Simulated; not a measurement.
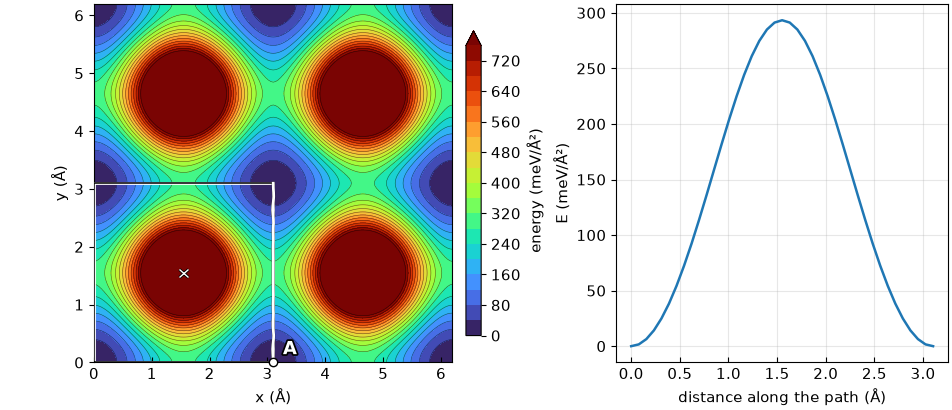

Al2Ru (I4/mmm, No. 139; 9 atoms in the cell). 
- Gamma surface: rigid slide across a plane, one fault a cell; the plane is (0 0 1) of the conventional cell, and the faces at the cut hold Al and Al.
- Places are given modulo a cell vector. The map is drawn in real space over the plane of the slide.
- Nothing is relaxed (rigid halves, spacing across the cut fixed).
- The scan uses a 12 × 12 grid; 27 points were computed and 116 follow by symmetry. At 1 point there is no value (left out of the scan, as a rule where atoms come close).
- All energies are given in meV/Å² relative to the lowest grid point.
- Level of theory: DFT LDA, scalar-relativistic, plane waves, PAW. Settings: cutoff 420 eV, k-mesh 13×13×3 in the order of the run's cell vectors, gaussian smearing 0.15 eV, no spin polarisation.

Drawn: filled contours, crosses at grid points without a value, a line along the lowest path, the outline of one cell of the 2 × 2 shown, one colour for all values above the top of the scale, the energy along the path at the right, the start A. Between grid points the surface is interpolated.

Question: Describe the path and its barrier.

Answer: The easiest path leads from the well at (0/12, 0/12) of the cell vectors to its copy one period on. Its highest point lies about 290 meV/Å² above the bottom of the first well on the interpolated surface, at (0/12, 6/12) of the cell vectors. The start is the relaxed structure and all else is held, so a fully relaxed path at this level can only be lower.

PAW datasets: the set soft_1.

Cost: the run behind this (9 atoms in its input) took 7.5 min of wall time on 4 threads of AMD EPYC 7R43 (Zen 3). Launch command: `dft run input.yaml --threads 4 --pin off --max-ram 8192MiB --backend cpu --events-out ev --progress --plain --runs-dir out`. The host was shared with other jobs. The program was a development build.
